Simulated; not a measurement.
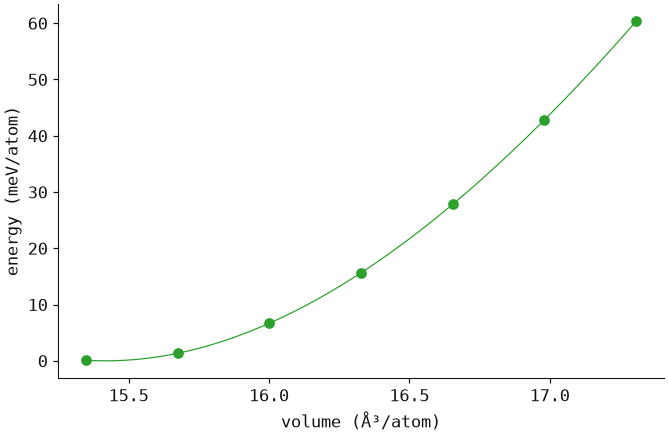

Plotted: energy against volume for BaO₂, space group I4/mmm (No. 139).

Starting cell:
```yaml
crystal:
  lattice:
    - [-1.90080, 1.90080, 3.38930]
    - [1.90080, -1.90080, 3.38930]
    - [1.90080, 1.90080, -3.38930]
  atoms:
    - { symbol: Ba, position: [0.00000, 0.00000, 0.00000] }
    - { symbol: O, position: [0.60930, 0.60930, 0.00000] }
    - { symbol: O, position: [0.39070, 0.39070, 0.00000] }
```

Calculation: plane-wave DFT, no spin polarisation; energies at scaled volumes of the given cell, shape and fractions fixed, counted from the fit's minimum, third-order Birch-Murnaghan fit. Level: LDA.

- k mesh: 10×10×10
- occupations: Fermi–Dirac
- smearing width: 0.05 eV
- potentials: built-in PAW
- wave cutoff: 420 eV
- density cutoff: 1680 eV

This calculation gives: equilibrium volume 15.42 Å³/atom and bulk modulus 105 GPa.

Now the level changes from LDA to PBEsol. The second calculation uses k mesh 10×10×10. What happens?

The equilibrium volume rises from 15.42 to 16.00 Å³/atom (+3.8 %) and the bulk modulus falls from 105 to 92 GPa (−12 %).

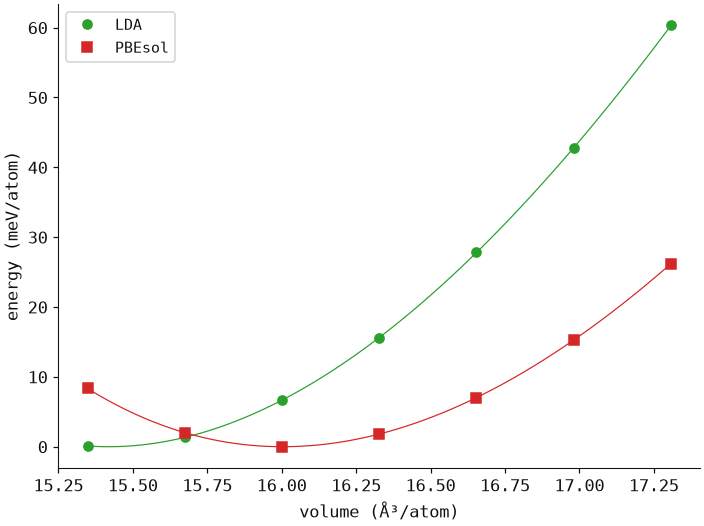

The two results together.

For both, limits of the calculation: shape and atomic fractions are frozen while scaling, which makes layered, chain and framework solids too stiff.

V0 and the bulk modulus come from third-order Birch–Murnaghan fits.

Wall times with 3 atoms in the input: PBEsol single point (7 runs), 2.3 to 3.5 s each; LDA single point (7 runs), 2.5 to 3.7 s each; PBEsol equation of state, 18 s; LDA equation of state, 23 s. They ran on 2 threads of AMD EPYC 7R43 (Zen 3). The times give a sense of scale, and aren't a controlled comparison. The hosts were shared, and the program was a development build.
